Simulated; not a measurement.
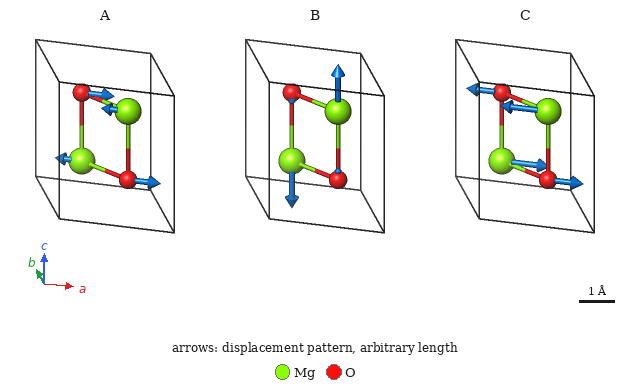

Modes of a crystal of MgO relaxed at 5 GPa, space group P6₃/mmc (No. 194), at the zone centre (one member of each degenerate set). Displacements are drawn as blue arrows; their common scale and sign are arbitrary. The picture is a ball-and-stick view of the cell of the calculation, seen from a free direction.

These are results of an electronic-structure code, DFT PBE, scalar-relativistic, plane waves, PAW, not measurements.

Frequencies are those without the non-analytic (LO–TO) term.

Which are infrared-active and which Raman-active?

A is E₁u, infrared-active by symmetry (509 cm⁻¹). B is B₁g, silent by symmetry (neither infrared- nor Raman-active) (410 cm⁻¹). C is E₂g, Raman-active by symmetry (290 cm⁻¹). The crystal has a centre of inversion, so no mode is both.

Time and hardware: the PBE phonon run behind this took 60 s on one thread of Intel Xeon Platinum 8488C (Sapphire Rapids), with a peak memory of 0.6 GiB. The host was shared, so the time is rough. The program was a development build.
